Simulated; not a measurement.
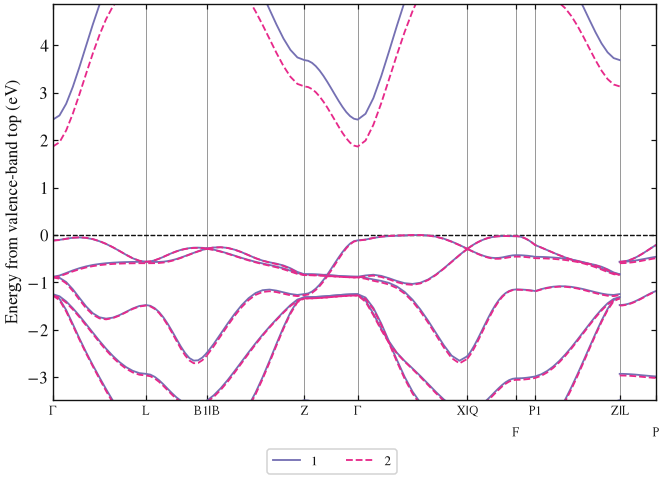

Band structures of SnO₂, space group R-3m (No. 166), 3 atoms in the primitive cell (a = 3.234 Å, c = 14.402 Å (hexagonal axes)), by two methods on the same cell. Each is counted from its own valence-band top.

Which curve is which? The methods: PBEsol, r2SCAN.

Answer. 1 is r2SCAN; 2 is PBEsol. r2SCAN gives a gap of 2.43 eV along the path and PBEsol gives a gap of 1.86 eV along the path.

Settings. r2SCAN: built-in PAW, no spin polarisation, no spin-orbit coupling, 10×10×10 k mesh, 500 eV cutoff, Fermi-Dirac smearing of 0.05 eV. PBEsol: built-in PAW, no spin polarisation, no spin-orbit coupling, 10×10×10 k mesh, 420 eV cutoff, Fermi-Dirac smearing of 0.05 eV.

In reduced coordinates of the cell that was run, L is (0.5, 0, 0), B1 is (0.5, 0.192, −0.192), B is (0.808, 0.5, 0.192), Z is (0.5, 0.5, 0.5), X is (0.346, 0, −0.346), Q is (0.654, 0.346, 0), F is (0.5, 0.5, 0), P1 is (0.654, 0.654, 0.192) and P is (0.808, 0.346, 0.346). The cell is at −5 GPa in PBEsol and −7 GPa in r2SCAN. The PAW data sets were made with another functional. LDA, GGA and most meta-GGA functionals understate gaps. The usual form of SnO2 is rutile.

Wall times with 3 atoms in the input: PBEsol band structure, 6.2 s on one thread of Intel Xeon at 2.3 GHz; r2SCAN band structure, 8.2 s on 2 threads of Arm Neoverse V2. The times give a sense of scale, and aren't a controlled comparison. The hosts were shared with other jobs. The program was a development build.
